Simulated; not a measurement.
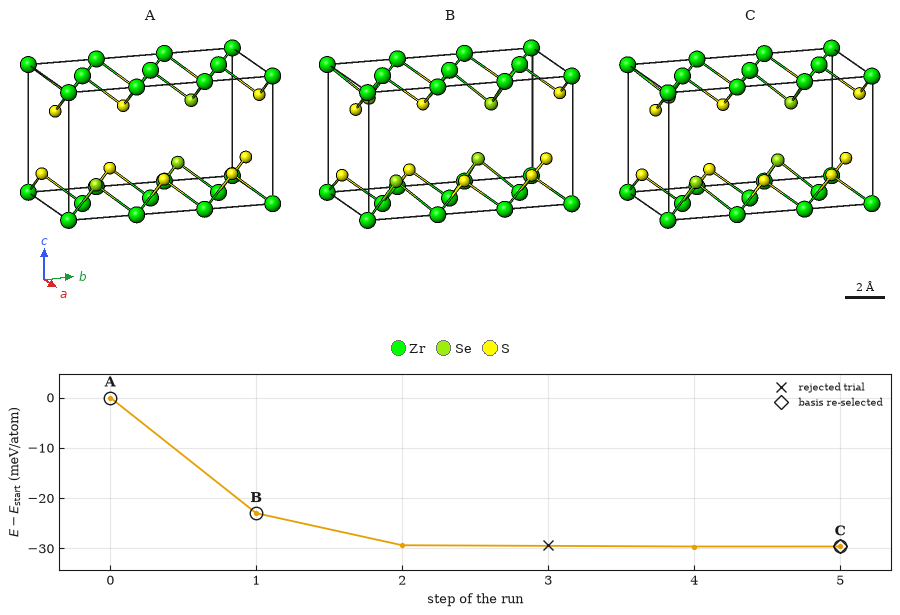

Frames of a relaxation of a crystal of Zr3Se2S4 (set up in C2/m), marked on the history of the run. The picture is a ball-and-stick view of the conventional cell (2 times the calculation's cell), seen slightly off an axis. Lengths and directions refer to the drawn axes.

Case: 2 of 6 S sites taken by Se, cell and atoms relaxed.

Method: DFT PBE, scalar-relativistic, plane waves, PAW.

Input file:
```yaml
crystal:
  lattice:
    - [5.5844607845, -3.2241899371, 0.0]
    - [-1.0e-10, 6.4483798744, 0.0]
    - [0.0, 0.0, 6.8103150312]
  atoms:
    - { symbol: Zr, position: [0.0, 0.0, 0.0] }
    - { symbol: Zr, position: [0.6666666667, 0.3333333333, 0.0] }
    - { symbol: Zr, position: [0.3333333333, 0.6666666667, 0.0] }
    - { symbol: Se, position: [0.3333333333, 0.3333333333, 0.7808014532] }
    - { symbol: S, position: [0.0, 0.6666666667, 0.7808014532] }
    - { symbol: S, position: [0.6666666667, 1.0, 0.7808014532] }
    - { symbol: Se, position: [0.0, 0.3333333333, 0.2191985468] }
    - { symbol: S, position: [0.6666666667, 0.6666666667, 0.2191985468] }
    - { symbol: S, position: [0.3333333333, 1.0, 0.2191985468] }
basis:
  ecutwfc: 420
kpoints:
  mp_grid: { grid: [6, 6, 6] }
hamiltonian:
  xc: pbe
scf:
  occupations: { method: gaussian, width: 0.01 }
output:
  forces: true
  stress: true
  eigenvalues: true
relax:
  adjacent_minimum: "off"
  f_tol: 0.015
  max_steps: 60
  cell: { stress_tol: 0.15 }
```

Launched with:
```bash
dft run input.yaml --threads 2 --pin off --max-ram 5120MiB --backend cpu --events-out ev --progress --plain --runs-dir out
```

**What happens along the run?**

After 3 accepted moves (5 points after the start) the energy has fallen by 29.6 meV per atom. The largest force component goes from 1.2 to 0.0069 eV/Å. The pressure goes from 0.23 to 0.04 GPa. The line search rejected the trial step at point 3 of the run, counted from 0. At 1 point the geometry stayed and the basis and grid were re-selected for the new cell (energy shift of less than 0.05 meV per atom at most each time). The largest moves relative to the cell, 0.13 Å, are those of Se4 and Se7. Se4 goes roughly along −c. Largest moves by element: Se 0.13 Å, S 0.07 Å, Zr 0.04 Å. Cell: a unchanged at 6.448 Å, b 11.169 → 11.162 Å (−0.1 %), c 6.810 → 6.803 Å (−0.1 %). Volume −0.2 %. Near-neighbour distances that change, for instance: Zr1–Se4 2.617 → 2.711 Å, Zr1–S5 2.617 → 2.568 Å. Bond angles that change, for instance: Zr1–Se4–Zr2 90.7° → 87.3°, Se4–Zr1–S8 180.0° → 176.7°, S5–Zr1–S6 90.7° → 93.3°. The space group stays C2/m (No. 12). Cost: 6.2 min on 2 threads of Intel(R) Xeon(R) Processor @ 2.50GHz (Skylake/Cascade Lake), on a shared host, peak memory 1 GiB. Energy changes below include the shifts from bases selected anew. From step 0 to 1: Se atoms move most (0.20 Å), volume +0.2 %, energy −23.0 meV per atom. From step 1 to 5: Se atoms move most (0.07 Å), volume −0.4 %, energy −6.6 meV per atom.

```
step  E − E(0), meV/atom  largest force component, eV/Å  pressure, GPa  volume, Å³/atom                      note
   0                0.00                         1.2071           0.23           27.249                          
   1              -22.98                         0.5729          -0.32           27.311                          
   2              -29.36                         0.0770          -0.17           27.292                          
   3              -29.36                         0.0538           0.06           27.064                  rejected
   4              -29.61                         0.0069           0.04           27.199                          
   5              -29.60                         0.0069           0.04           27.199  same geometry, new basis
```

Limits of the set-up: without a dispersion correction the spacing of layers or molecules that only dispersion holds together is unreliable.
